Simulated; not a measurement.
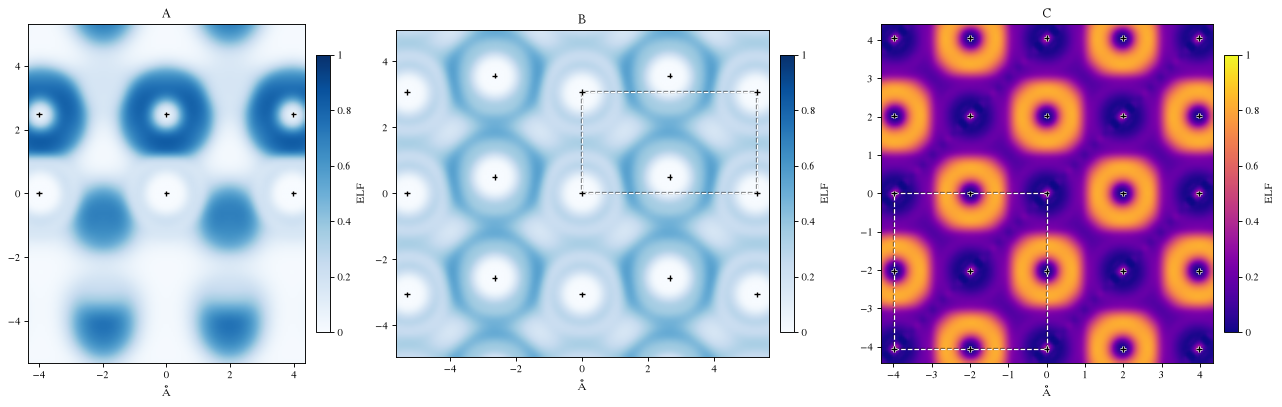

The ELF of 3 systems, each on a plane through atoms (crosses mark nuclei in the plane).

The calculation used DFT, PBE, PAW with the program's default frozen-core files, scalar-relativistic.

System 1: InSb, the (010) plane of the conventional cell. Space group Pmmn; changed on purpose from its base cell (equal xx and yy strain of -1 %, PAW files); not relaxed (largest force 0.9 eV/Å); computed pressure about 21 GPa in this cell.

System 2: GaN, the (11̄0) plane of the conventional cell. Space group I4/mmm; changed on purpose from its base cell (equal xx and yy strain of +2 %, PAW files); computed pressure about 51 GPa in this cell.

```
Ga N
1.0
     2.03235   -2.03235    0.00000
     2.03235    2.03235    0.00000
     0.00000    0.00000    3.98500
Ga N
2 2
Direct
  0.50000 0.50000 0.00000
  0.00000 0.00000 0.50000
  0.00000 0.00000 0.00000
  0.50000 0.50000 0.50000
```

System 3: ZnSe, the (010) plane of the conventional cell. Space group R3m; changed on purpose from its base cell (equal xy, yz and zx shear strains of +1 %, PAW files); computed pressure about 2 GPa in this cell.

Q: Match each panel to its system.

A: Panel A is system 3, ZnSe: the plane holds Zn and Se. Panel B is system 1, InSb: the plane holds In and Sb. In–Sb (2.70 Å): the ELF reaches about 0.55 near the midpoint. Panel C is system 2, GaN: the plane holds Ga and N. Ga–N (1.99 Å): the ELF peaks at about 0.80 in the valence shell of N, 0.6 Å from its nucleus, and is about 0.40 at the midpoint.

Cost: 3 timed runs behind this (inputs of 2 to 4 atoms) took 3.7 to 27 s of wall time each, on one thread of Arm Neoverse V1 or Arm Neoverse V2. Launch command of the longest: `dft run input.yaml --threads 1 --pin off --max-ram 4096MiB --backend cpu --events-out ev --progress --plain --runs-dir out`. The hosts were shared, and the program was a development build.
